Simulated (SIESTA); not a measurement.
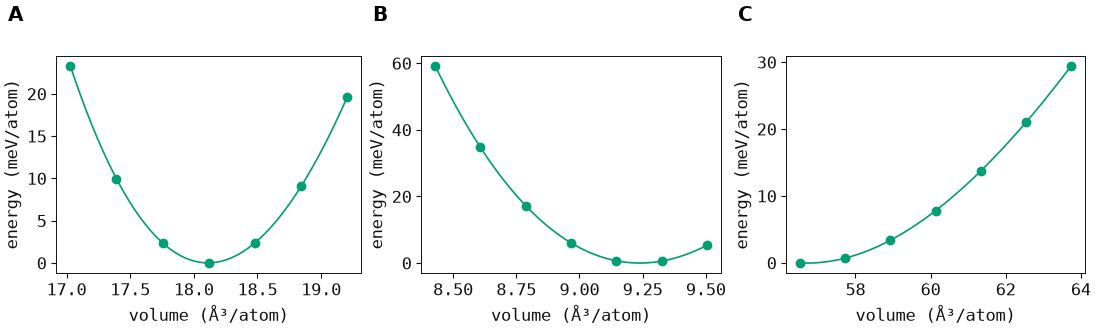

Each panel shows the energy against volume for one of these solids: BN, P6_3/mmc (No. 194); Ba, Pm-3m (No. 221); Sc₂C, P-3m1 (No. 164).

Computed with SIESTA 5.4.2: DFT in numerical atomic orbitals with pseudopotentials, no spin polarisation; energies at scaled volumes of the given cell, shape and fractions fixed, counted from the fit's minimum, third-order Birch-Murnaghan fit. Level: PBE.

### Match the panels to the solids.

A is Sc₂C (energy from −0.01 meV/atom to 23.33 meV/atom, V0 18.11 Å³/atom, B0 105 GPa); B is BN (energy from 0.58 meV/atom to 59.24 meV/atom, V0 9.238 Å³/atom, B0 232 GPa); C is Ba (energy from 0.02 meV/atom to 29.36 meV/atom, V0 56.73 Å³/atom, B0 13.8 GPa).

For BN, limits of the calculation: the atomic fractions, and in a volume scan the shape, are frozen while scaling, which makes layered, chain and framework solids too stiff.

For Ba, limits of the calculation: the fit and the printed pressures may not fully agree, or the minimum may lie near the end of the range; mulliken charges of long orbitals.

For Sc₂C, limits of the calculation: mulliken charges of long orbitals; the atomic fractions, and in a volume scan the shape, are frozen while scaling, which makes layered, chain and framework solids too stiff.

Time and hardware: 3 timed runs behind this (PBE equation of state) needed 69 s to 12 min of wall time each, on one thread of Arm Neoverse V1. The hosts were shared with other jobs.
